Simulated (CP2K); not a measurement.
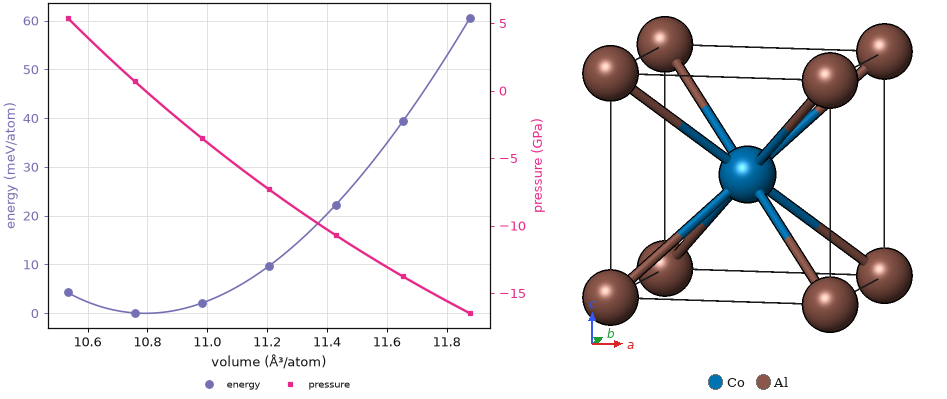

Caption: Energy and pressure against volume for AlCo, space group Pm-3m (No. 221). The conventional cell is drawn beside the plot.

A third-order Birch–Murnaghan fit gives V0 = 10.79 Å³/atom, B0 = 210 GPa and B′ = 4.1. The energy is 4.27 meV/atom at volume 10.53 Å³/atom and 60.56 meV/atom at 11.88 Å³/atom; the lowest computed point is at volume 10.76 Å³/atom (0.07 meV/atom), in a single well. The pressure falls from 5.40 GPa at volume 10.53 Å³/atom to −16.49 GPa at 11.88 Å³/atom, and changes sign near 10.79 Å³/atom.

How it was computed, with CP2K 2026.2: DFT in Gaussian orbitals with a plane-wave density, collinear spins; energies at scaled volumes of the given cell, shape and fractions fixed, counted from the fit's minimum, third-order Birch-Murnaghan fit. Level: LDA, collinear spin.

k mesh 9×9×9; occupations Fermi–Dirac; smearing width 0.1 eV; potentials GTH PADE with UZH TZVP basis; density cutoff 11560 eV; program settings ngrids 5, basis sets Co TZVP-MOLOPT-PBE-GTH-q17, basis sets Al TZVP-MOLOPT-PBE-GTH-q3, cutoff ry 850 Ry, rel cutoff ry 60 Ry.

Structure:
```yaml
crystal:
  lattice:
    - [2.81940, 0.00000, 0.00000]
    - [0.00000, 2.81940, 0.00000]
    - [0.00000, 0.00000, 2.81940]
  atoms:
    - { symbol: Co, position: [0.50000, 0.50000, 0.50000] }
    - { symbol: Al, position: [0.00000, 0.00000, 0.00000] }
```

Time and hardware: the LDA equation of state behind this (2 atoms in its input) took 8.2 min of wall time on one thread of Arm Neoverse V1. The host was shared with other jobs.
